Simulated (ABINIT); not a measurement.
CoO

```xyz
8
Lattice="4.2630 0.0000 0.0000 0.0000 4.2630 0.0000 0.0000 0.0000 4.2630" Properties=species:S:1:pos:R:3 pbc="T T T"
Co    0.0000    0.0000    0.0000
Co    2.1315    2.1315    0.0000
Co    2.1315    0.0000    2.1315
Co    0.0000    2.1315    2.1315
O     2.1315    0.0000    0.0000
O     0.0000    2.1315    0.0000
O     0.0000    0.0000    2.1315
O     2.1315    2.1315    2.1315
```

Space group Fm-3m; computed pressure about −20 GPa in this cell; spin-polarised.

All numbers below come from ABINIT 10.8.3, Kohn-Sham DFT of a periodic cell, LDA, JTH PAW LDA v2.0.

What will maps of the valence pseudo-density and spin density show?

Answer. Co–O (2.13 Å): ρ is about 0.43 e/Å³ halfway.
The largest spin moments sit on Co: +2.5 μB (×4) in one cell of 8 atoms, with smaller moments on O (up to +0.30 μB): parallel main moments, as the calculation's own cell holds one site of this kind. The cell of the calculation (2 atoms) carries 2.9 μB of net spin moment.

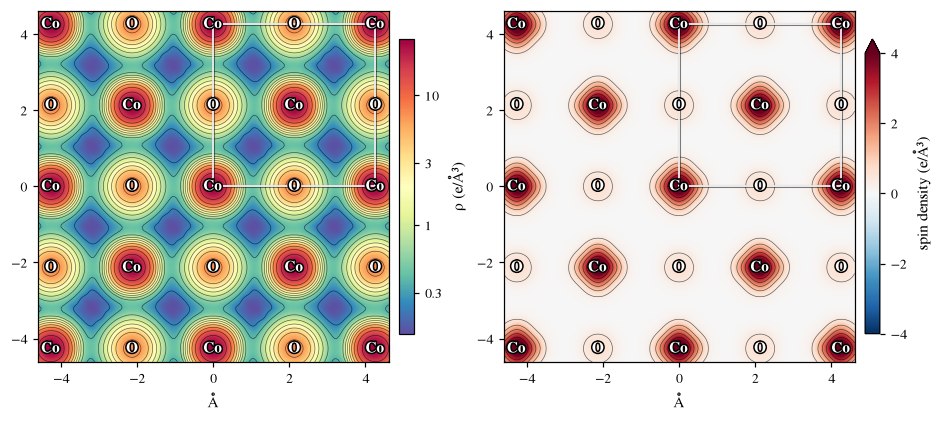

Computed valence pseudo-density and spin density on the (001) plane of the conventional cell, in this order. 

In a PAW calculation such maps are meaningful between the atoms, not at the nuclei.

The LDA single point behind this (2 atoms in its input) took 1.7 min (wall time) on one thread of AMD EPYC 7B13 (Zen 3). Launch command: `abinit run.abi > log 2>&1`. The host was shared, so the time is rough.
